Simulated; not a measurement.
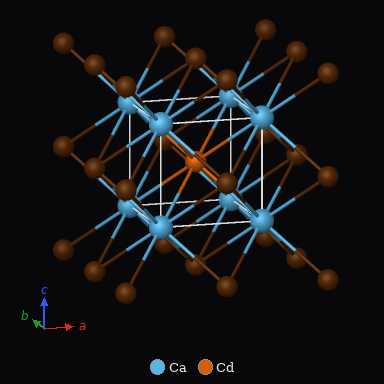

Ball-and-stick representation of a periodic structure, projected slightly off an axis. One conventional unit cell is framed, with atoms on its boundary repeated. Atoms just outside the outline that bond to atoms inside are added, in fainter colours.

CaCd, caesium chloride (CsCl, B2) type, space group Pm-3m (No. 221), a = 3.848 Å, b = 3.848 Å, c = 3.848 Å, α = 90.00°, β = 90.00°, γ = 90.00°. The structure was taken from a structure listed in the Materials Project. Earlier steps of the study may have refined or changed the cell and positions. The program was used for an electronic-structure calculation on it.

This one geometry was computed with an electronic-structure code (DFT, plane waves, PAW) at four levels of theory: PBE, PBE with spin-orbit coupling, r2SCAN and PBEsol.

**Which level gives the highest pressure at this volume, and what does that say about its equilibrium volume?**

Highest: PBE (0.0 GPa) and PBE with spin-orbit coupling (0.0 GPa), which points to the largest equilibrium volume. Lowest, with the smallest volume: PBEsol (-1.9 GPa). Levels within 0.5 GPa of each other can't be told apart.

**How does the band gap change with the level of theory?**

All levels give a metal.

**Collect the results in a table.**

| level | cutoff (eV) | k-mesh of the run's cell | gap (eV) | pressure (GPa) |
| --- | --- | --- | --- | --- |
| PBE | 420 | 12×12×12 | metal | 0.0 |
| PBE with spin-orbit coupling | 420 | 12×12×12 | metal | 0.0 |
| r2SCAN | 500 | 12×12×12 | metal | -0.8 |
| PBEsol | 420 | 12×12×12 | metal | -1.9 |

Gaps are taken on the k-mesh, the band path or extra points of each run.

Wall-clock times with 2 atoms in the input: PBE single point, 21 s; PBEsol single point, 22 s; r2SCAN single point, 39 s; PBE single point with spin-orbit coupling, 52 s. They ran on one thread of Arm Neoverse V1. Launch command: `dft run input.yaml --threads 1 --pin off --max-ram 2560MiB --backend cpu --events-out ev --progress --plain --runs-dir out`. Each time covers all that its run computed. The hosts were shared with other jobs. The program was a development build.
